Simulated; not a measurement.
System: TlPd$_{3}$.

Space group I4/mmm; the calculation finds a residual pressure of about 8 GPa at this fixed cell. Spin-orbit coupling, left out here, splits and shifts the levels of such heavy elements, by tenths of an eV up to several eV.

```
Tl Pd
1.0
     4.14600    0.00000    0.00000
     0.00000    4.14600    0.00000
     0.00000    0.00000    7.49700
Tl Pd
2 6
Direct
  0.00000 0.00000 0.00000
  0.50000 0.50000 0.50000
  0.00000 0.50000 0.25000
  0.50000 0.00000 0.75000
  0.50000 0.00000 0.25000
  0.00000 0.50000 0.75000
  0.50000 0.50000 0.00000
  0.00000 0.00000 0.50000
```

Level of theory: DFT PBE, scalar-relativistic, plane waves, PAW.

### What makes up the frontier states of this crystal?

The calculation finds no gap at the Fermi level. The states at the Fermi level: Pd 4d (70 %) and Tl 6p (25 %) by Löwdin projection on a minimal orbital set; in space Pd about 90 % and Tl about 10 %. The two measures disagree here: the projection uses a minimal set of atomic orbitals, while the spatial cells share out diffuse density by volume.

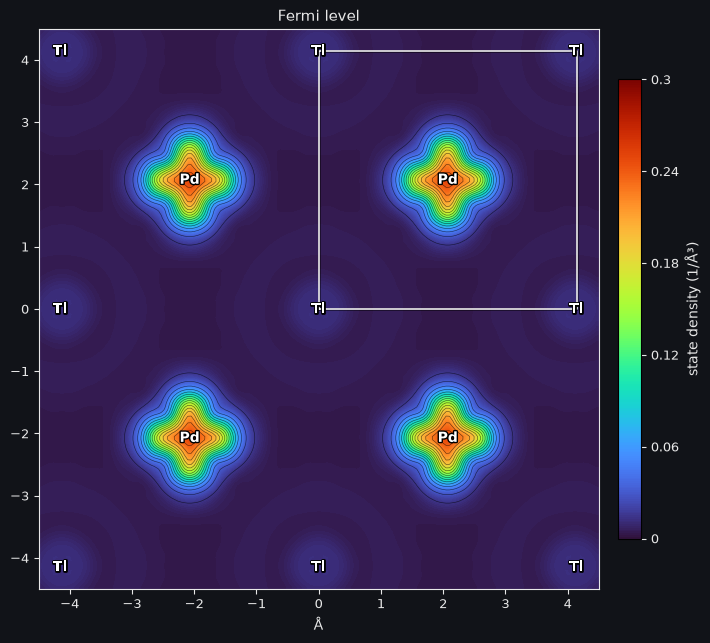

Computed densities of these states (window −0.25 to +0.25 eV about the Fermi level) on the (001) plane of the conventional cell.

In a PAW calculation such maps are meaningful between the atoms, not at the nuclei.

Cost of the run: 21 s on 1 thread of Arm Neoverse N1 (shared host), peak memory 0.43 GiB.
